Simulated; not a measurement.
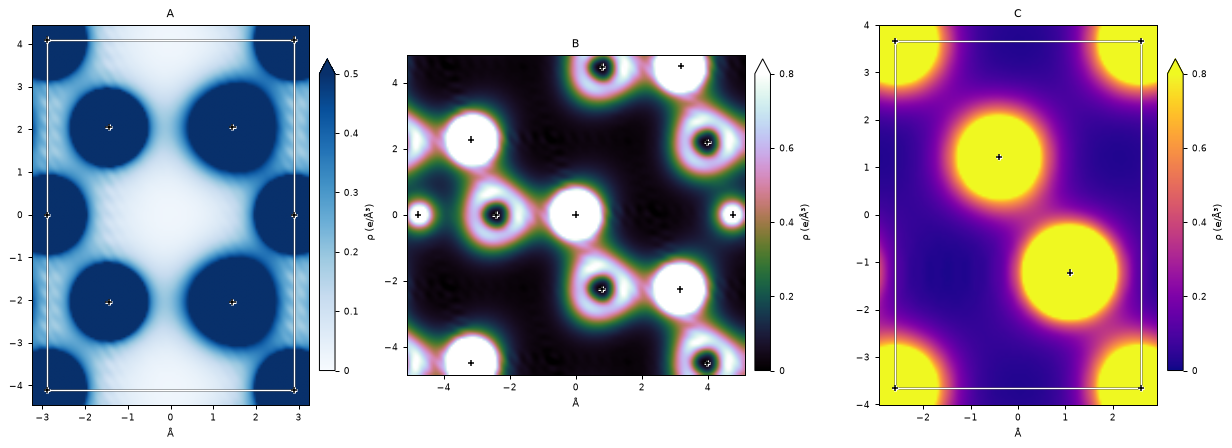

The valence charge density (pseudo) of 3 systems, each on a plane through atoms (crosses mark nuclei in the plane).

Level of theory: DFT PBE, scalar-relativistic, plane waves, PAW.

System 1: Cu2Se, the (011) plane of the conventional cell. Space group F-43m; computed without spin polarisation.

```xyz
12
Lattice="5.8030 0.0000 0.0000 0.0000 0.0000 -5.8030 0.0000 5.8030 0.0000" Properties=species:S:1:pos:R:3 pbc="T T T"
Cu    1.4507    1.4507   -4.3522
Cu    4.3522    4.3522   -4.3522
Cu    4.3522    1.4507   -1.4507
Cu    1.4507    4.3522   -1.4507
Cu    0.0000    0.0000   -2.9015
Cu    2.9015    2.9015   -2.9015
Cu    2.9015    0.0000    0.0000
Cu    0.0000    2.9015    0.0000
Se    2.9015    0.0000   -2.9015
Se    0.0000    2.9015   -2.9015
Se    0.0000    0.0000    0.0000
Se    2.9015    2.9015    0.0000
```

System 2: Te2Au, the (110) plane of the conventional cell. Space group P-3m1; computed without spin polarisation.

```
CELL_PARAMETERS angstrom
4.22354 0.00000 0.00000
-2.11177 3.65769 0.00000
0.00000 0.00000 5.18030
ATOMIC_POSITIONS crystal
Te 0.66667 0.33333 0.28866
Te 0.33333 0.66667 0.71134
Au 0.00000 0.00000 0.00000
```

System 3: Ga16P16H (cell charge +1, with a compensating background) (cell with a defect), the (100) plane of the calculation cell. 

```
Ga P H
1.0
     5.50512    5.50512   -5.50512
    -5.50512   -5.50512   -5.50512
    -5.50512    5.50512    5.50512
Ga P H
16 16 1
Direct
  0.25254 0.50000 0.25254
  0.50000 0.25000 0.25000
  0.75000 0.00000 0.25000
  0.74746 0.50000 0.74746
  0.00000 0.50000 0.49951
  0.25000 0.25000 0.50000
  0.50049 0.00049 0.50049
  0.75000 0.75000 0.50000
  0.00000 0.75254 0.25254
  0.49951 0.50000 0.00000
  0.74746 0.24746 0.00000
  0.00000 0.24746 0.74746
  0.25000 0.00000 0.75000
  0.50000 0.75000 0.75000
  0.00000 0.99951 0.00000
  0.25254 0.75254 0.00000
  0.24520 0.50000 0.00000
  0.49874 0.25001 0.00000
  0.75001 0.99874 0.00000
  0.75001 0.50000 0.49874
  0.00000 0.50000 0.24520
  0.24999 0.24874 0.24999
  0.50126 0.00126 0.25126
  0.74874 0.74999 0.24999
  0.00000 0.74520 0.00000
  0.49874 0.50000 0.75001
  0.75480 0.25480 0.75480
  0.00000 0.25001 0.49874
  0.25126 0.00126 0.50126
  0.50126 0.75126 0.50126
  0.00000 0.99874 0.75001
  0.24999 0.74999 0.74874
  0.00000 0.50000 0.00000
```

Which map belongs to which system?

Answer. Panel A is system 1, Cu2Se: the plane holds Cu and Se. Cu–Se (2.51 Å): ρ at the midpoint is about 0.4 e/Å³. Panel B is system 3, Ga16P16H: the plane holds Ga, P and H. P–H (2.34 Å): the density is about 0.27 e/Å³ at the midpoint. Panel C is system 2, Te2Au: the plane holds Te and Au. Te–Au (2.86 Å): ρ at the midpoint is about 0.35 e/Å³.

Wall times: PBE relaxation (33 atoms), 30 s on 4 threads; PBE single point (3 atoms), 68 s on one thread; PBE cell relaxation (3 atoms), 72 s on one thread. They ran on Arm Neoverse V1. Launch command of the longest: `dft run input.yaml --threads 1 --pin off --max-ram 2560MiB --backend cpu --events-out ev --progress --plain --runs-dir out`. This isn't a like-for-like benchmark. The hosts were shared, and the program was a development build.
